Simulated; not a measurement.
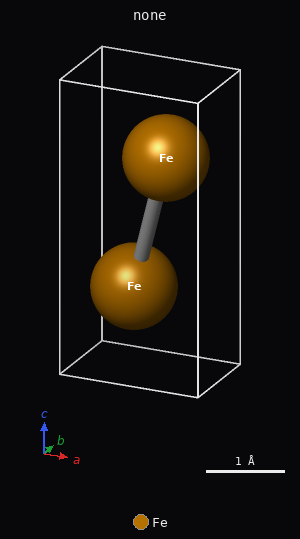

Crystalline Fe (set up in P6_3/mmc), relaxed (cell and atoms) with several dispersion corrections. The picture shows the result with none. A ball-and-stick model of the cell of the calculation, seen slightly off an axis.

Computed with an electronic-structure code: PBEsol, built-in PAW. (plane-wave cutoff 420 eV; k-point mesh 12 × 12 × 7; occupations fermi-dirac; smearing width 0.05 eV; collinear spin; cell and atoms relaxed; force threshold 0.01 eV/Å)

```
dispersion correction  volume (Å³/atom)  a (Å)  c (Å)
                 none             9.812  2.427  3.845
                   D4             9.709  2.419  3.833
           D3(BJ)-ATM                 ?      ?      ?
               D3(BJ)             9.623  2.411  3.822
```

One row is withheld. What does the calculation give there?

With D3(BJ)-ATM the volume falls between D3(BJ) (9.623) and D4 (9.709). The calculation gives 9.667 Å³/atom (a = 2.415 Å, c = 3.828 Å). In order of volume: D3(BJ) < D3(BJ)-ATM < D4 < none; the spread is 2.0 %.

Whether another phase lies lower wasn't checked.

Limits of the set-up: only the magnetic order of this start and cell was tried (total moment 0.0 μB per cell).

Time and hardware: 4 timed runs behind this (inputs of 2 atoms) took 13 to 17 s of wall time each, on 2 threads of Arm Neoverse V2. Among them: PBEsol cell relaxation, 13 s; PBEsol+D3(BJ) cell relaxation, 17 s; PBEsol+D4 cell relaxation, 17 s. Each time covers all that its run computed. The hosts were shared, so the times are rough. The program was a development build.
